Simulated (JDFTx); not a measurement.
System: Hf (space group P6_3/mmc).

Calculation (JDFTx 1.7.0 (patched build)): plane-wave DFT, no spin polarisation; energies at scaled volumes of the given cell, shape and fractions fixed, counted from the fit's minimum, third-order Birch-Murnaghan fit. All runs: no spin polarisation.

| setting | value |
| --- | --- |
| k mesh | 10×10×5 |
| occupations | Fermi–Dirac |
| smearing width | 0.05 eV |
| wave cutoff | 789.1 eV |

Settings that differ: PBEsol: density cutoff 6310 eV, potentials PseudoDojo-SR-PBEsol-0.4.1-standard; PBE: density cutoff 3160 eV, potentials PseudoDojo-SR-PBE-0.5-standard.

What does the calculation give for the energy against volume, with one curve for each functional? The cases: PBEsol; PBE.

The fitted equilibrium volumes, smallest first, are PBEsol 21.652, PBE 22.515 Å³/atom. The fitted bulk moduli, smallest first, are PBE 108.1, PBEsol 113.9 GPa.

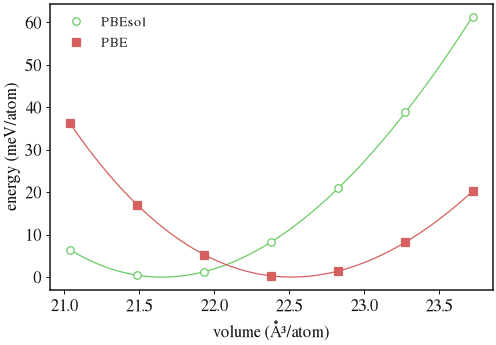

Note: forces may be off by hundredths of eV/Å (PBE); the atomic fractions, and in a volume scan the shape, are frozen while scaling, which makes layered, chain and framework solids too stiff.
